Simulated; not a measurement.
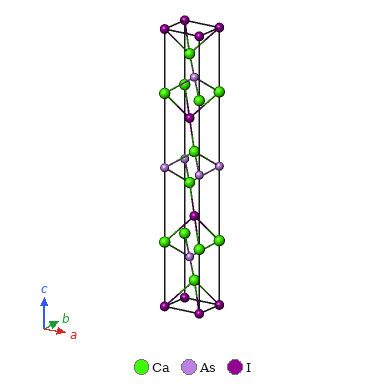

System: Ca₂AsI, space group R-3m (No. 166). The picture shows the conventional cell.

Starting cell:
```cif
data_structure
_symmetry_space_group_name_H-M 'P 1'
_symmetry_Int_Tables_number 1
_cell_length_a 7.7584
_cell_length_b 7.7584
_cell_length_c 7.7584
_cell_angle_alpha 32.395
_cell_angle_beta 32.395
_cell_angle_gamma 32.395
_cell_volume 119.17
loop_
_atom_site_label
_atom_site_type_symbol
_atom_site_fract_x
_atom_site_fract_y
_atom_site_fract_z
_atom_site_occupancy
Ca1 Ca 0.23191 0.23191 0.23191 1
Ca2 Ca 0.76809 0.76809 0.76809 1
As1 As 0.50000 0.50000 0.50000 1
I1 I 0.00000 0.00000 0.00000 1
```

Calculation: perturbation theory at the zone centre of a relaxed insulator, optical modes (intensities summed over a level), dielectric tensors and Born charges, a negative frequency is imaginary, spin-unpolarised plane waves. Level: PBEsol.

periodic directions 3; potentials PAW; wave cutoff 420 eV; k mesh 6×6×6.

What does the calculation give for the infrared spectrum of the zone-centre phonons?

The strongest infrared line is at 192.6 cm⁻¹, followed by 182.8 (32 % of it).

```csv
frequency (cm⁻¹),degeneracy,infrared ((debye/Å)²/amu)
62.0,2,0.934
95.2,1,0.981
158.5,2,0
182.8,1,6.01
192.6,2,19
231.2,1,0
```

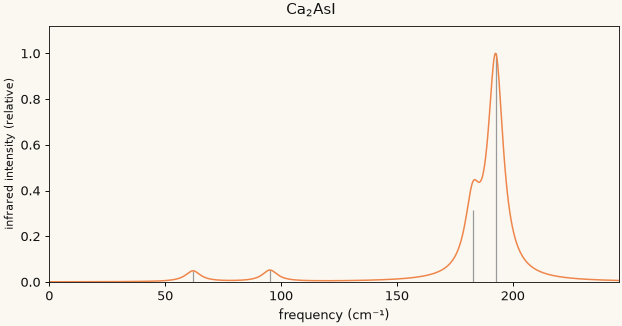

Lines are broadened by Lorentzians of 8 cm⁻¹ full width; the spectrum is scaled to its strongest line. These are zero-field (TO) frequencies; inactive modes don't show.

Note: response not fully shown to be converged on the k mesh.

Timing: the PBEsol phonon run behind this took 3.7 min (wall time) on 2 threads (processor not recorded). The command was `dft run input.yaml --threads 2 --pin off --max-ram 2211MiB --backend cpu --events-out ev --progress --plain --runs-dir out`. The program was a development build.
